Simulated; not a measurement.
# Two runs on TiN

System: TiN (2 atoms in the cell).
Method of run 1: DFT r2SCAN, scalar-relativistic, plane waves, PAW, no spin polarisation.

The structure derives from an entry of the Crystallography Open Database. Text and figures count atoms from 1; the logs count them from 0 in places.

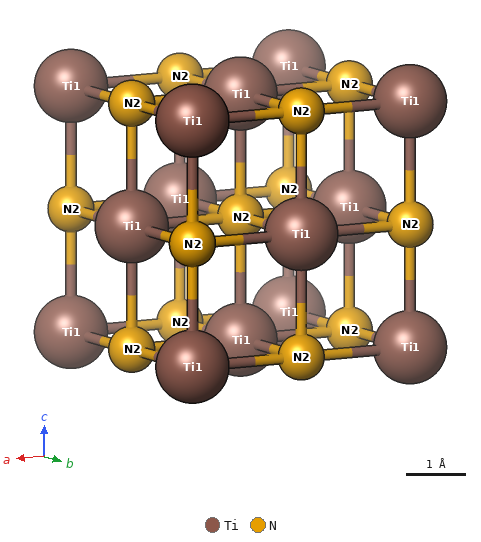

The structure as given in the input (ball-and-stick view of the cell 4 times as large as that of the calculation, set on its symmetry axes, seen at an oblique angle; atoms are numbered from 1 in the order of the input). Near neighbours in the crystal (not all of them lie inside the picture): Ti has 6 N at 2.12 Å; N has 6 Ti at 2.12 Å.

### Input file, run 1
```yaml
crystal:
  lattice:
    - [0.0, 2.1233653585, 2.1233653585]
    - [2.1233653585, 0.0, 2.1233653585]
    - [2.1233653585, 2.1233653585, 0.0]
  atoms:
    - { symbol: Ti, position: [0.0, 0.0, 0.0] }
    - { symbol: "N", position: [0.5, 0.5, 0.5] }
basis:
  ecutwfc: 500
kpoints:
  mp_grid: { grid: [18, 18, 18] }
  band_path:
    path:
      - [[0.0, 0.0, 0.0], [0.5, 0.0, 0.5], [0.625, 0.25, 0.625]]
      - [[0.375, 0.375, 0.75], [0.0, 0.0, 0.0], [0.5, 0.5, 0.5], [0.5, 0.25, 0.75], [0.5, 0.0, 0.5]]
    npoints: 14
hamiltonian:
  xc: r2scan
scf:
  occupations: { method: gaussian, width: 0.1 }
  n_extra_bands: 6
output:
  forces: true
  stress: true
  eigenvalues: true
  populations: true
  dos: { projected: true, de: 0.02, nscf_kmesh: { grid: [27, 27, 27] } }
  bader: true
  write_density: true
  write_potential: true
  elf: true
  volumetric_format: npy
```

Launched with:
```bash
dft run input.yaml --threads 1 --pin off --max-ram 2560MiB --backend cpu --events-out ev --progress --plain --runs-dir out
```

Hardware: 1 thread of Intel Xeon @ 2.50GHz (Skylake/Cascade Lake), 189 GiB of memory available, shared host.

### Output, shortened to warnings, some set-up lines, iterations and results (run 1)
```
Basis set: ecut = 500 eV, 531 PW (Γ), exchange–correlation on 96×96×96 points (64 copies of the dense FFT grid, shifted against one another)
Symmetry: 48 space group operations
k-points: 195 of 5832
Initial density: superposition of atomic densities (neutral atoms: chi_scale 0, normalization atom), corrected by the library's trained network
[...]
SCF iter   1: F=—  HF=-2893.003139 eV  |F-HF|=—  |Δ(HF+E_count)|=         —  Δρ=1.89e-2  dr2=7.52e-2  dr2_τ=1.35e-1  ethr=1.77e-3  ⟨swp⟩=4.9  Hψ=14253  notcnv=0
SCF iter   2: F=—  HF=-2893.082728 eV  |F-HF|=—  |Δ(HF+E_count)|=   7.96e-2  Δρ=6.69e-3  dr2=4.55e-3  dr2_τ=1.61e-3  ethr=4.42e-4  ⟨swp⟩=2.0  Hψ=6333  notcnv=0  defer=297
SCF iter   3: F=—  HF=-2893.083785 eV  |F-HF|=—  |Δ(HF+E_count)|=   1.06e-3  Δρ=3.24e-3  dr2=7.37e-4  dr2_τ=1.12e-4  ethr=2.67e-5  ⟨swp⟩=1.7  Hψ=2905  notcnv=0  defer=297
SCF iter   4: F=—  HF=-2893.084154 eV  |F-HF|=—  |Δ(HF+E_count)|=   3.69e-4  Δρ=1.11e-3  dr2=2.09e-4  dr2_τ=1.76e-5  ethr=4.34e-6  ⟨swp⟩=2.3  Hψ=3433  notcnv=0  defer=297
SCF iter   5: F=—  HF=-2893.084163 eV  |F-HF|=—  |Δ(HF+E_count)|=   9.15e-6  Δρ=3.38e-4  dr2=2.22e-5  dr2_τ=6.92e-7  ethr=1.23e-6  ⟨swp⟩=2.0  Hψ=3522  notcnv=0  defer=297
SCF iter   6: F=—  HF=-2893.084168 eV  |F-HF|=—  |Δ(HF+E_count)|=   4.68e-6  Δρ=6.94e-5  dr2=1.05e-6  dr2_τ=9.05e-8  ethr=1.30e-7  ⟨swp⟩=2.0  Hψ=3513  notcnv=0  defer=297
SCF iter   7: F=-2893.084167 eV  HF=-2893.084168 eV  |F-HF|=3.80e-8  |Δ(HF+E_count)|=   9.85e-8  Δρ=1.62e-5  dr2=5.79e-8  dr2_τ=9.09e-10  ethr=5.88e-10  ⟨swp⟩=9.2  Hψ=16529  …
SCF 1 converged in 7 iterations: F = -2893.084167 eV  dr2 = 5.79e-8
NSCF: frozen V_eff on 86 k-points
NSCF: frozen V_eff on 560 k-points
SCF converged after 7 iterations
Free energy (F): -2893.084167 eV
Harris-Foulkes:  -2893.084168 eV  (|F-HF|=3.80e-8)
Internal energy: -2893.079975 eV  (E = F + TS)
E sigma→0 (E₀):  -2893.082071 eV
Entropy (-TS):   -0.004192 eV (-2.096 meV/atom)
Fermi energy:    17.229116 eV
--- Per-component energies (eV) ---
  E_band       = -108.900722
  E_kinetic    = 407.333039
  E_local      = -788.915294  (includes V_loc(G=0)·N_el)
  E_nonlocal   = 50.213417
  E_hartree    = 313.802237
  E_xc         = -155.050415
  E_vxc        = -220.604788  (∫ρ·V_xc dr)
  E_paw        = -1184.827488  (= ΣΔE_a)
  E_vpaw       = -198.466141  (= ΣTr[D̂ρ^β])
  E_aug_tail   = 0.000105  (compensation charges beyond the density's cutoff)
  E_vtau       = 13.934230  (kinetic-family band-sum trace: ∫τ·v_τ [+ j·A + Jᵃ·Aᵃ] dr)
  E_ewald      = -1535.352555
  E_core_change = -0.283022  (= ΣΔE_core)
  E_smearing   = -0.004192  (= −TS)
  E_closure    = 0.000000  (closes the sum)
  Σ components = -2893.084167   (vs F -2893.084167, Δ=0.00e0)
--- Forces (eV/Å), atoms counted from 1 ---
  atom   1  Ti    -0.00000000     0.00000000    -0.00000000
  atom   2  N      0.00000000    -0.00000000     0.00000000
  max |Σ_I F_I| component: 1.32e-29 eV/Å
--- Stress (GPa, compression-positive) ---
       -2.915619       0.000000       0.000000
        0.000000      -2.915619       0.000000
        0.000000      -0.000000      -2.915619
  P = ⅓ Tr σ = -2.9156 GPa (-29.156 kbar)
--- Löwdin populations: 2 sites ---
  site symbol       q [e]
     0     Ti     11.0901
     1      N      5.8464
  spilling = 0.003738 (of n_electrons = 17.000000)
--- Bader charges: 2 sites ---
  site symbol  charge [e]  shift [e]
     0     Ti      1.8369     0.0001
     1      N     -1.8369     0.0001
  estimated error of the sums over rays = 3.7e-4 e
```

For run 2 the input was changed thus:
```diff
-  ecutwfc: 500
+  ecutwfc: 420
-  xc: r2scan
+  xc: pbe
```

How does run 2 compare with run 1?

The total energies belong to different methods, so their difference says nothing on which is more stable or more accurate. The pressure goes from −2.92 to 0.03 GPa. The functional changes from r2SCAN to PBE. The SCF takes 6 iterations against 7. The plane waves at Γ go from 531 to 339.

### Output, shortened to warnings, some set-up lines, iterations and results (run 2)
```
Basis set: ecut = 420 eV, 339 PW (Γ), exchange–correlation on 48×48×48 points (8 copies of the dense FFT grid, shifted against one another)
Symmetry: 48 space group operations
k-points: 195 of 5832
Initial density: superposition of atomic densities (neutral atoms: chi_scale 0, normalization atom), corrected by the library's trained network
[...]
SCF iter   1: F=—  HF=-2887.109996 eV  |F-HF|=—  |Δ(HF+E_count)|=         —  Δρ=1.74e-3  dr2=3.71e-4  ethr=1.77e-3  ⟨swp⟩=4.6  Hψ=13702  notcnv=0
SCF iter   2: F=—  HF=-2887.109548 eV  |F-HF|=—  |Δ(HF+E_count)|=   4.48e-4  Δρ=1.07e-3  dr2=1.68e-4  ethr=2.18e-6  ⟨swp⟩=1.5  Hψ=4762  notcnv=0
SCF iter   3: F=—  HF=-2887.109579 eV  |F-HF|=—  |Δ(HF+E_count)|=   3.05e-5  Δρ=1.31e-4  dr2=3.35e-6  ethr=9.90e-7  ⟨swp⟩=2.0  Hψ=3177  notcnv=0
SCF iter   4: F=—  HF=-2887.109581 eV  |F-HF|=—  |Δ(HF+E_count)|=   1.67e-6  Δρ=3.26e-5  dr2=9.95e-8  ethr=1.97e-8  ⟨swp⟩=2.1  Hψ=4057  notcnv=0
SCF iter   5: F=-2887.109581 eV  HF=-2887.109581 eV  |F-HF|=3.91e-11  |Δ(HF+E_count)|=   5.42e-8  Δρ=2.71e-6  dr2=7.72e-10  ethr=5.85e-10  ⟨swp⟩=2.8  Hψ=4242  notcnv=0
SCF iter   6: F=-2887.109581 eV  HF=-2887.109581 eV  |F-HF|=3.64e-12  |Δ(HF+E_count)|=  1.71e-10  Δρ=4.11e-7  dr2=2.05e-11  ethr=4.54e-12  ⟨swp⟩=5.6  Hψ=13732  notcnv=0
SCF 1 converged in 6 iterations: F = -2887.109581 eV  dr2 = 2.05e-11
NSCF: frozen V_eff on 86 k-points
NSCF: frozen V_eff on 560 k-points
SCF converged after 6 iterations
Free energy (F): -2887.109581 eV
Harris-Foulkes:  -2887.109581 eV  (|F-HF|=3.64e-12)
Internal energy: -2887.105302 eV  (E = F + TS)
E sigma→0 (E₀):  -2887.107441 eV
Entropy (-TS):   -0.004279 eV (-2.139 meV/atom)
Fermi energy:    17.070754 eV
--- Per-component energies (eV) ---
  E_band       = -93.052104
  E_kinetic    = 406.347357
  E_local      = -790.541962  (includes V_loc(G=0)·N_el)
  E_nonlocal   = 51.267404
  E_hartree    = 314.952039
  E_xc         = -159.773948
  E_vxc        = -201.413894  (∫ρ·V_xc dr)
  E_paw        = -1174.003855  (= ΣΔE_a)
  E_vpaw       = -188.615248  (= ΣTr[D̂ρ^β])
  E_aug_tail   = 0.000217  (compensation charges beyond the density's cutoff)
  E_ewald      = -1535.352555
  E_smearing   = -0.004279  (= −TS)
  E_closure    = 0.000000  (closes the sum)
  Σ components = -2887.109581   (vs F -2887.109581, Δ=0.00e0)
--- Forces (eV/Å), atoms counted from 1 ---
  atom   1  Ti    -0.00000000     0.00000000    -0.00000000
  atom   2  N      0.00000000    -0.00000000     0.00000000
  max |Σ_I F_I| component: 1.28e-29 eV/Å
--- Stress (GPa, compression-positive) ---
        0.033036       0.000000      -0.000000
        0.000000       0.033036       0.000000
        0.000000       0.000000       0.033036
  P = ⅓ Tr σ = 0.0330 GPa (0.330 kbar)
--- Löwdin populations: 2 sites ---
  site symbol       q [e]
     0     Ti     11.1503
     1      N      5.7867
  spilling = 0.003705 (of n_electrons = 17.000000)
--- Bader charges: 2 sites ---
  site symbol  charge [e]  shift [e]
     0     Ti      1.7493     0.0002
     1      N     -1.7493     0.0002
  estimated error of the sums over rays = 3.7e-4 e
```

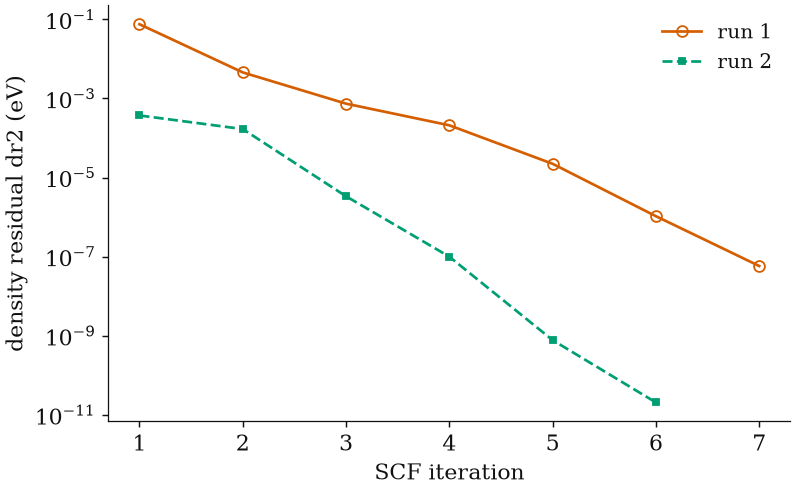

Convergence of the two runs: density residual dr2 against the SCF iteration. Run 1 takes 7 iterations in all, and run 2 takes 6.

### The two runs side by side

| quantity | run 1 | run 2 |
| --- | --- | --- |
| outcome | converged | converged |
| free energy per atom (eV) | −1446.5421 | −1443.5548 |
| energy per atom, smearing taken to zero (eV) | −1446.5410 | −1443.5537 |
| gap on the mesh (eV) | 0.00 | 0.00 |
| pressure (GPa) | −2.92 | 0.03 |
| largest force (eV/Å) | 0.000 | 0.000 |
| SCF iterations | 7 | 6 |
| irreducible k-points | 195 | 195 |
| plane waves at Γ | 531 | 339 |
| wall time (shared host) | 77 s | 66 s |

For both runs: The cell holds an odd number of electrons but the run has no spin polarisation.
